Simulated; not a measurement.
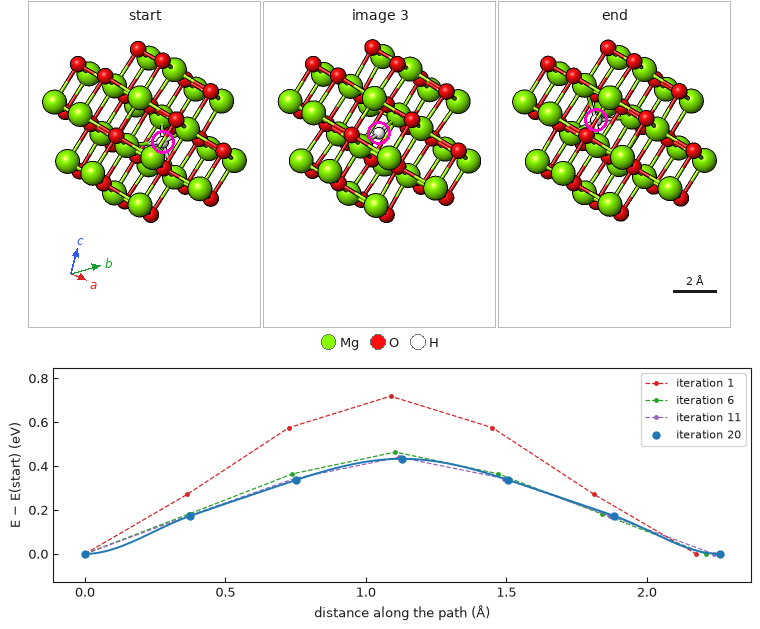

A nudged-elastic-band calculation for MgO with an interstitial H (17 atoms in the cell). Images are numbered from 0 (start) to 6 (end). The plot follows the band through its iterations. A ball-and-stick model of the atoms within 4.7 Å of the middle of the path, seen slightly off an axis. The moving atom is ringed, with any periodic copies. Bonds to atoms that aren't drawn are left out.

Computed with DFT PBE, scalar-relativistic, plane waves, PAW. Settings: plane-wave cutoff 420 eV; k-point mesh 2 × 2 × 2; Gaussian smearing 0.05 eV; spin collinear; 5 movable images; climbing image; force threshold 0.05 eV/Å; iteration limit 65; optimiser FIRE; starting path by image-dependent pair potential.

### Judge this run.

The run is converged, with reservations. The band converged in 20 iterations. The climbing image converged on the top of the path. A check of its curvatures didn't confirm a first-order saddle. The first iteration put the highest image at 0.72 eV. The barrier is about 0.43 eV in both directions, with image 3 at the top; the ends have the same energy.

Limits of the set-up: the k-point mesh may be coarse for a cell with partly filled bands; the periodic images lie only 5.9 Å apart, so the values are limited by the cell's size.

Timing: the PBE path search behind this (17 atoms in its input) took 14 min (wall time) on 2 threads of Arm Neoverse V2, with a peak memory of 1.1 GiB. Launch command: `dft run input.yaml --threads 2 --pin off --max-ram 5120MiB --backend cpu --events-out ev --progress --plain --runs-dir out`. The host was shared with other jobs. The program was a development build.
